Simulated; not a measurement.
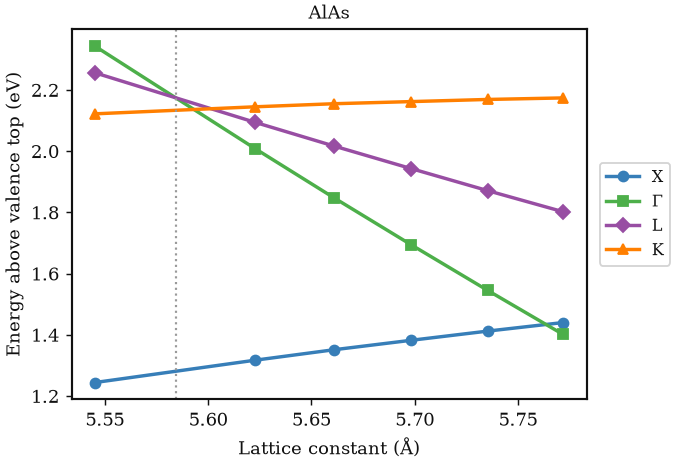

Lowest conduction level at each named k point, counted from the valence-band top at Γ. One run is left out (dotted line).

System: zincblende AlAs, space group F-43m, 2 atoms in the primitive cell. The cell is scaled uniformly. LDA, built-in PAW, no spin polarisation, no spin-orbit coupling, 8×8×8 k mesh, 420 eV cutoff.

```csv
cell,X (eV),Γ (eV),L (eV),K (eV)
a = 5.545 Å,1.24,2.34,2.26,2.12
a = 5.623 Å,1.32,2.01,2.09,2.15
a = 5.661 Å,1.35,1.85,2.02,2.16
a = 5.698 Å,1.38,1.69,1.94,2.16
a = 5.735 Å,1.41,1.54,1.87,2.17
a = 5.772 Å,1.44,1.40,1.80,2.17
```

What does the missing run, at a = 5.584 Å, give?

Answer. Fits through the other points against the logarithm of the volume give 1.28 eV at X, 2.17 eV at Γ, 2.17 eV at L and 2.13 eV at K (straight lines). The run itself gives 1.28, 2.17, 2.17 and 2.13 eV, within 0.01 eV of the estimates.

What are the deformation potentials dE/d ln V?

Answer. Straight lines against ln V have slopes of +1.6 eV at X, −7.8 eV at Γ, −3.8 eV at L and +0.4 eV at K.

Spin-orbit coupling is left out, which matters for As. The PAW data sets were made with another functional. LDA, GGA and most meta-GGA functionals understate gaps.

Wall time of the runs with 2 atoms in the input: LDA single point (6 runs), 1.2 to 2.2 s each; LDA band structure, 6.4 s. They ran on one thread of Intel Xeon at 2.3 GHz. Launch command: `dft run input.yaml --threads 1 --pin off --max-ram 3584MiB --backend cpu --events-out ev --progress --plain --runs-dir out`. Each time covers all that its run computed. The hosts were shared, and the program was a development build.
